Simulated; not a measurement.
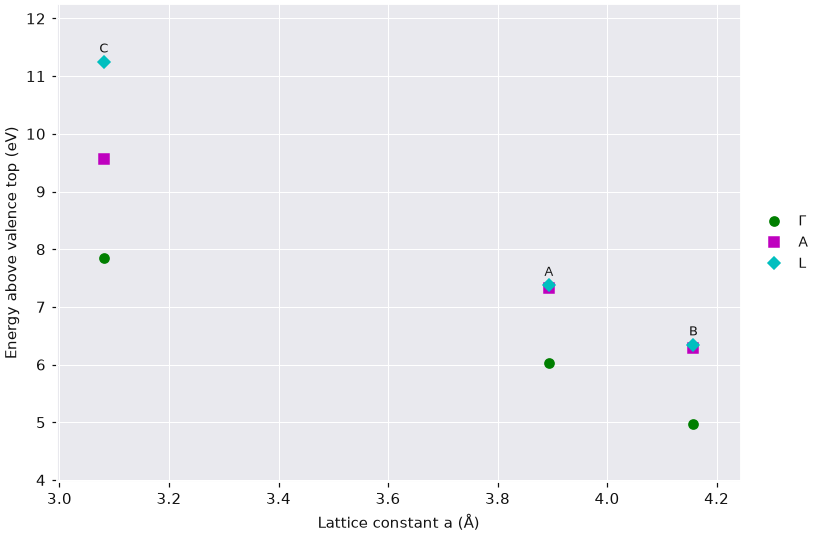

Lowest conduction level at each named k point, counted from the valence-band top at Γ, for three wurtzite crystals against the lattice constant, each in a cell relaxed with r2SCAN. All by the program with PBE, without spin-orbit coupling, no moments; potentials: built-in PAW set.

Q: Which letter is which compound? They are LiBr, LiF and LiCl.

A: A is LiCl; B is LiBr; C is LiF.

Q: How does the value at Γ change from F to Br?

A: LiF 7.85, LiCl 6.02 and LiBr 4.97 eV: it falls at each step to the heavier element.

Q: With the valence top at Γ, which of these have their lowest conduction level there too?

A: LiF, LiCl and LiBr (direct among these points).

| compound | a (Å) | k mesh | Γ (eV) | A (eV) | L (eV) |
| --- | --- | --- | --- | --- | --- |
| LiF | 3.081 | 12×12×6 | 7.85 | 9.57 | 11.25 |
| LiCl | 3.894 | 12×12×4 | 6.02 | 7.33 | 7.38 |
| LiBr | 4.158 | 12×12×4 | 4.97 | 6.29 | 6.35 |

LDA, GGA and most meta-GGA functionals understate gaps. The usual form of LiF is rocksalt. The usual form of LiCl is rocksalt. LiBr: spin-orbit coupling is left out, which matters for Br. The usual form of LiBr is rocksalt.

Wall-clock times with 4 atoms in the input: PBE band structure (2 runs), 2.9 to 7 s each; PBE single point, 16 s. They ran on 2 threads of Arm Neoverse V1 or Arm Neoverse V2 (where recorded). Each time covers all that its run computed. Some hosts were shared, and the program was a development build.
